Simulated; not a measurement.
A point defect in SnO2. A set of calculations on one system.

Supercell: a = 7.56 Å, b = 7.56 Å, c = 11.56 Å, α = 73.48°, β = 73.48°, γ = 80.18°.

These are results of DFT PBE, scalar-relativistic, plane waves, PAW, not measurements.

Core electrons are frozen (PAW), so the maps are meaningful between the atoms, not at the nuclei.

### 1. The defect

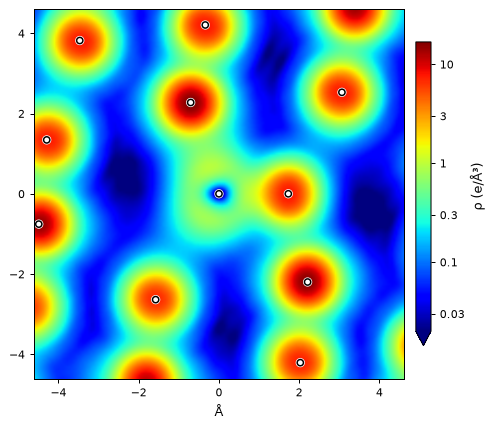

A point defect in SnO2, in a 48-site supercell (relaxed): valence pseudo-density, on a plane through the defect site (centre) and two of its neighbours; periodic copies of the defect may show near the edges. Circles mark nuclei.

Host space group Pnnm; k mesh 2×2×1, Gaussian smearing of 0.05 eV; spin-polarised. The host cell comes from a database of computed structures, not from a measurement. Periodic copies of the defect are only 7.6 Å apart, so its states may overlap. The defect started at one place with small seeded moments; other sites and spin states weren't tried.

> Which defect is it: P on an oxygen site, interstitial Li or a tin vacancy?

P on an oxygen site: the site holds an atom whose density differs from that of its host twins. Counted by group (filled d shells left out), the cell holds 1 valence electron fewer than the perfect one, and no moment. The electron count is odd, yet no moment remains: both spins share partly filled bands (by smearing, or filled at some k-points only), which isn't shown to be the ground state.

### 2. States near the Fermi level

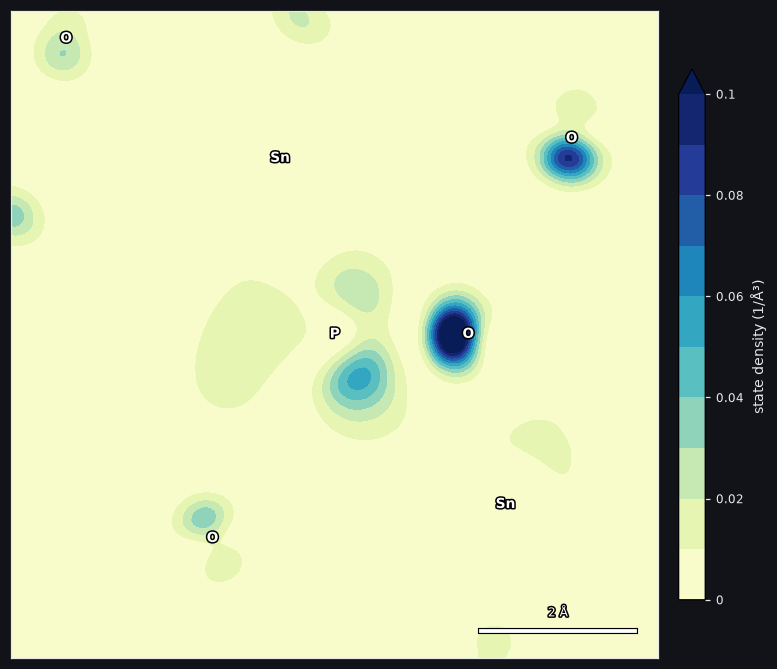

*P on an oxygen site in SnO2 (48-site supercell, relaxed). Density of the Kohn–Sham states between −0.25 and +0.25 eV from the Fermi level, scaled to one electron: a map on a plane through the defect site (centre) and two of its neighbours; periodic copies of the defect may show near the edges.*

> Is this a localised defect state, and where does it sit?

The summed density of these states is partly localised: about 55 % of it stands above the even share that like atoms far from the site hold, and about 25 % lies on the five atoms within 2.5 Å of the site, out of 48. The largest shares are on the P atom at the site (15 %), one O atom 1.7 Å from the site (under 10 %) and one Sn atom 3.4 Å from the site (under 10 %). Shares are sums over atomic cells sized by the Bader volumes. The cell has no gap at its Fermi level, and in so small a cell a shallow state also piles up near the site, so this doesn't show a bound level. Projected on a minimal set of atomic orbitals, a measure other than the cells, its character is O 2p (30 %), Sn 5s (30 %) and O 2s (15 %). The window holds 1.5 one-electron states a cell. The perfect supercell's gap on this k mesh is 0.8 eV (semilocal functionals narrow gaps, and a coarse mesh can miss the band edges).

### 3. Changing the charge

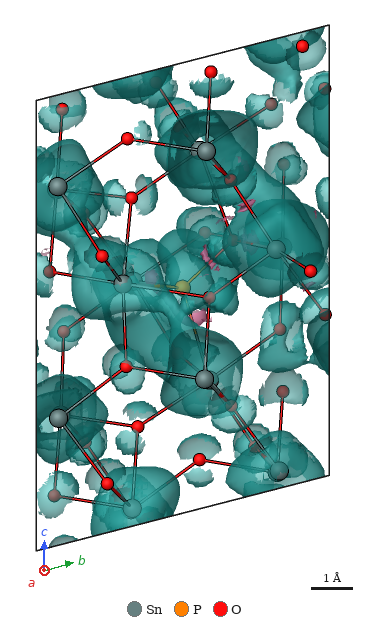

P on an oxygen site in SnO2 (48-site supercell, charge −1 at the neutral defect's positions). Change of density from the neutral defect, for each electron added, positive where density is gained: teal surfaces at +0.003 and pink ones at −0.003 1/Å³, in the supercell (defect at the centre) seen along the a axis (the regions close to the nuclei are left out). Cores are masked to 0.9 Å (Sn), 0.8 Å (P) and 0.6 Å (O).

Host space group Pnnm; k mesh 2×2×1, Gaussian smearing of 0.05 eV; spin-polarised; the charge is compensated by a uniform background, with no correction for the cell's size. The P atom has relaxed 0.9 Å away from where it was put; distances are from its end position. The host cell comes from a database of computed structures, not from a measurement. Periodic copies of the defect are only 7.6 Å apart, so its states may overlap. The defect started at one place with small seeded moments; other sites and spin states weren't tried.

> Does the defect hold the charge?

The map is the change of the whole density, so it holds the host's screening as well as the carrier: about 15 % of it stands above the even share that like atoms far from the site hold, and about 15 % lies on the five atoms within 2.5 Å of the site, out of 48. The largest shares are on the P atom at the site (under 10 %).
- Shares are sums over atomic cells sized by the Bader volumes.
- Neither charge state keeps a moment in this calculation; in the one with an odd electron count both spins share partly filled bands, which isn't shown to be the ground state.
- The neutral cell has no gap at its Fermi level: its highest electrons sit in a partly filled band, so moments needn't be whole; PBE's narrow gaps, its spreading of carriers and the small cell can add to this.

Run times: 5 timed runs behind this (inputs of 48 atoms) took 6.8 s to 6.3 min of wall time each (median 2.2 min), on 4 threads of Arm Neoverse V2. Launch command: `dft run input.yaml --threads 4 --pin off --max-ram 10240MiB --backend cpu --events-out ev --progress --plain --runs-dir out`. The machines were shared with other jobs. The program was a development build.
